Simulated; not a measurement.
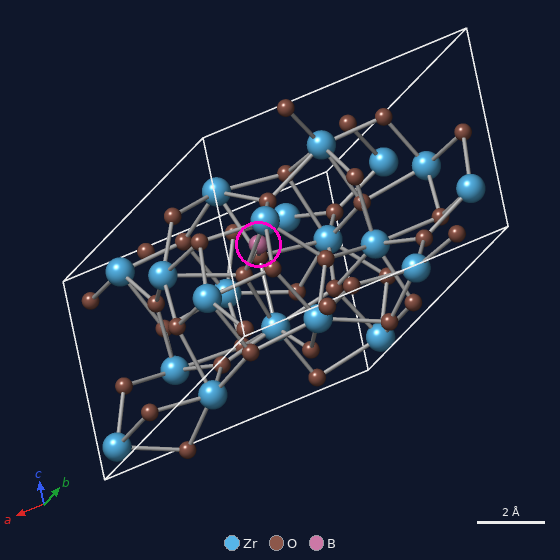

Ball-and-stick representation of a periodic structure, projected from a general direction. Atoms at the boundary of the supercell (the box) are drawn once for each face, edge or corner they touch. The host is ZrO2, in a cell of 48 sites, and the cell carries a charge of +3. A ring marks the defect's site.

What kind of defect was put in?

An interstitial boron atom. It is bonded to three O in a trigonal planar arrangement at about 1.4 Å. Some metal-metal contacts may not be counted.

The atoms were relaxed in the host's cell with DFT PBE, scalar-relativistic, plane waves, PAW.

The PBE relaxation behind this (49 atoms in its input) took 3 min of wall time on 4 threads of Arm Neoverse V2, with a peak memory of 2.7 GiB. The machine was shared, so the time is rough. The program was a development build.
